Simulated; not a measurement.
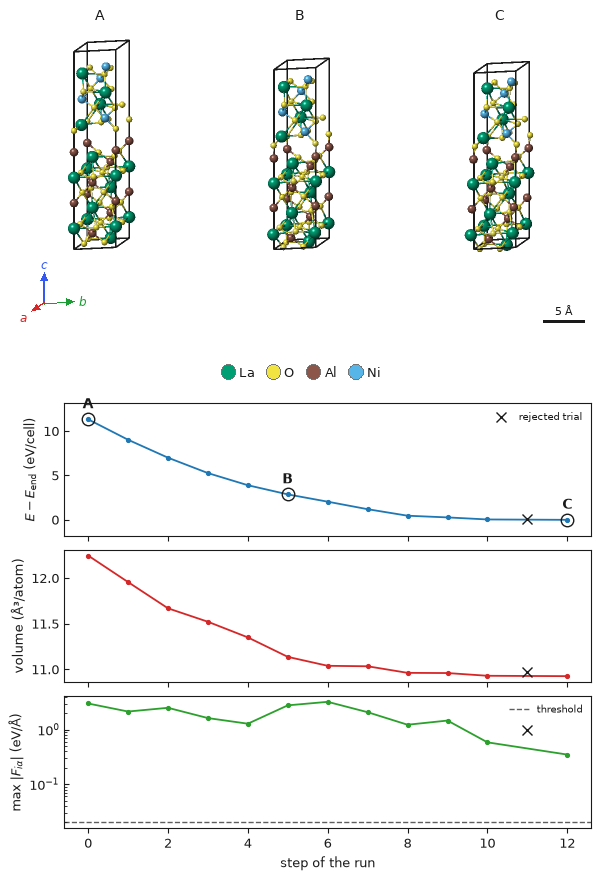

Frames of a relaxation of an interface cell of composition La5Al3Ni2O15, marked on the history of the run. A ball-and-stick model of the cell of the calculation, seen slightly off an axis.

Case: film shifted by (0, 0) in the plane.

All numbers below come from an electronic-structure code, DFT LDA, scalar-relativistic, plane waves, PAW. Settings: plane-wave cutoff 420 eV; k-point mesh 9 × 9 × 2; occupations gaussian; smearing width 0.1 eV; no spin polarisation; cell relaxed at fixed a, b, gamma, alpha, beta; force threshold 0.02 eV/Å; at most 70 steps.

Q: What happens along the run?

A: The run was cut off at its time limit before it had confirmed the relaxation, so the last structure need not be the relaxed one. The energy falls by 11.336 eV per cell of the calculation in 11 accepted moves (12 points after the start). Largest force component: 3 eV/Å at the start, 0.35 eV/Å at the end. The pressure goes from −5.57 to 0.43 GPa. The line search rejected the trial step at point 11 of the run, counted from 0. The largest move relative to the cell is that of an O atom, 1.02 Å roughly along [−1 −3 −1]. By element the largest moves are O 1.02 Å, La 1.00 Å, Ni 0.95 Å, Al 0.76 Å. Cell: a = b unchanged at 5.302 Å, c 25.156 → 22.443 Å (−10.8 %). Volume −10.8 %. Among the contacts that change: La–O 4.546 → 2.397 Å, La–O 4.788 → 2.639 Å, La–Ni 5.111 → 3.207 Å, La–Ni 5.084 → 3.182 Å. New bonds form: Al–O (2.73 → 1.70 Å), La–O (4.06 → 2.77 Å), La–O (4.08 → 2.58 Å), La–O (4.16 → 2.69 Å). Bond angles that change, for instance: La–O–La 180.0° → 167.5°, La–O–La 169.6° → 157.1°, La–O–La 180.0° → 169.5°. The run took 53 min on 8 threads of AMD EPYC 9R45 96-Core Processor (Zen 5), on a shared host, peak memory 12 GiB. From step 0 to 5: an O atom moves most (0.58 Å), volume −9.1 %, energy −8.466 eV per cell of the calculation. From step 5 to 12: an O atom moves most (0.66 Å), volume −1.9 %, energy −2.870 eV per cell of the calculation.
